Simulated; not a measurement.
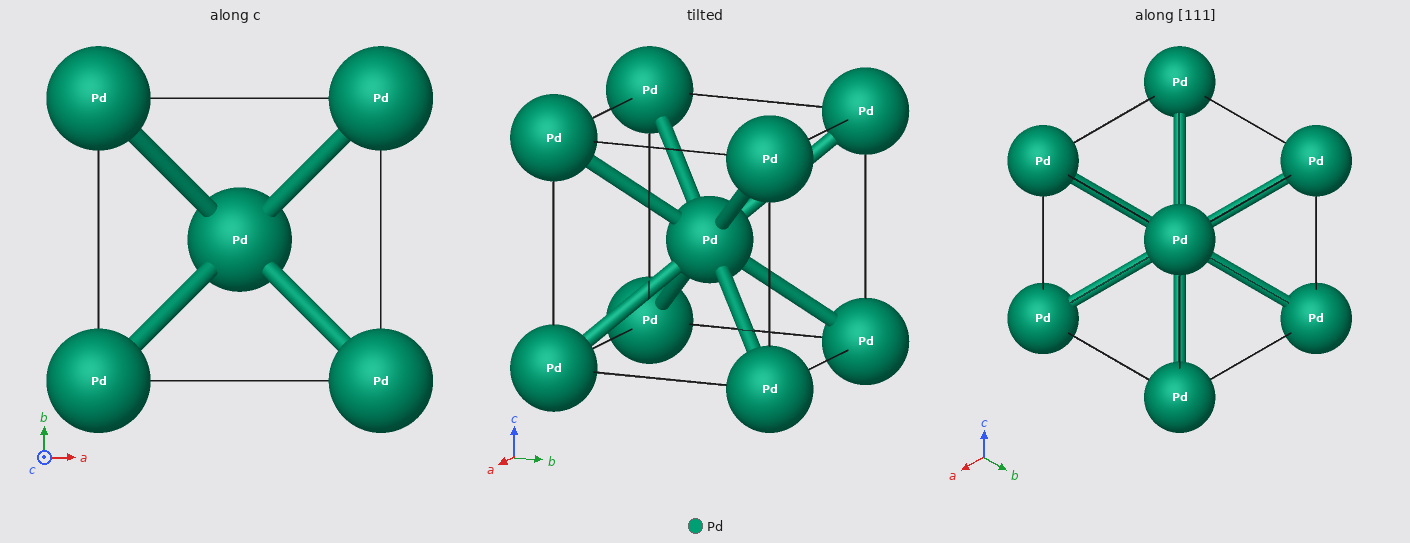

Ball-and-stick representation of a periodic structure, projected along the c axis, slightly off an axis and along [111]. The parallelepiped is the conventional unit cell.

Cell parameters: a = 3.14 Å, b = 3.14 Å, c = 3.14 Å, α = 90.00°, β = 90.00°, γ = 90.00°.

> How many atoms count towards one cell?

2 (palladium), counting shared atoms by their share.

> What are the crystal system and the lattice centring?

Body-centred cubic.

> Give the prototype.

Body-centred cubic (W type).

> What is Pd bonded to?

Each Pd has eight Pd in a cubic arrangement at about 2.7 Å.

> What is the topology of the bonding, in broad terms?

The bonds build a three-dimensional framework.

The cell started as a structure listed in the Materials Project. Earlier steps of the study may have refined or changed the cell and positions. An electronic-structure calculation with the program was run on it.

At this level of theory the cell isn't at rest (stretched, at -15 GPa), so its distances can differ from those at equilibrium, the more so the softer the solid.

The LDA single point behind this needed 4.3 s of wall time on one thread (processor not recorded). The program was a development build.
